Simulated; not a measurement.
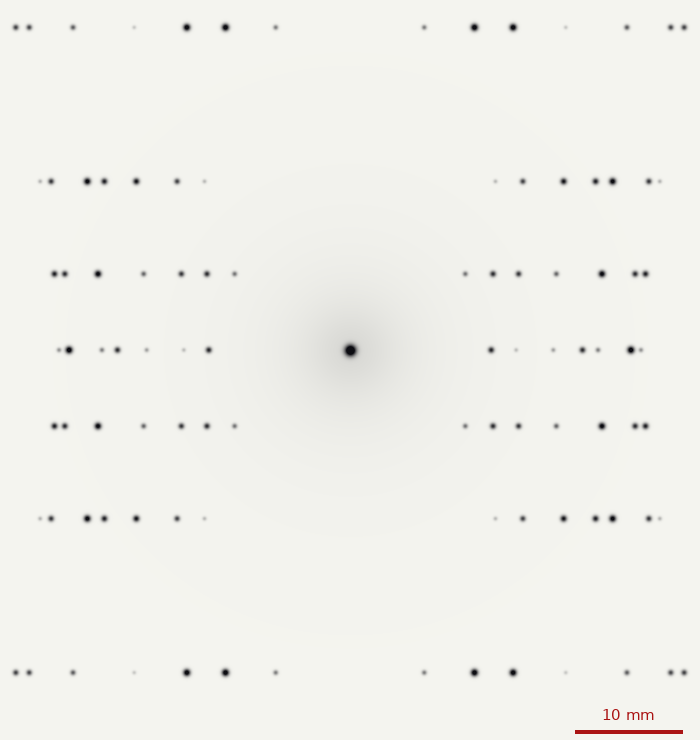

Simulated X-ray rotation photograph: Co Kα radiation (λ = 1.7902 Å), cylindrical film of radius 28.65 mm unrolled, rotation axis vertical and normal to the beam, kinematic intensities without Lorentz or polarisation factors, the film spanning ±63° about the beam; spots down to d = 1.53 Å.

### Measure the layer lines and find the identity period along the axis.

The first layer line lies 7.2 mm from the equator, so tan ν = 0.250, sin ν = 0.242 and the period is λ/sin ν = 7.38 Å. Further lines follow at 15.9, 30.4 mm.

The crystal is Al3Ni, space group Pnma (No. 62), a = 6.641 Å, b = 7.385 Å, c = 4.804 Å. Structure: the end point of a relaxation with the program, DFT PBE, scalar-relativistic, plane waves, PAW.

### About which axis was it rotated?

About [010], whose length in the conventional cell is 7.385 Å.

Cost: a run of the PBE cell relaxation behind this (16 atoms in its input) needed 3 min of wall time on 4 threads of Intel Xeon Platinum 8259CL (Skylake/Cascade Lake), with a peak memory of 1.4 GiB. The host was shared with other jobs. The program was a development build.
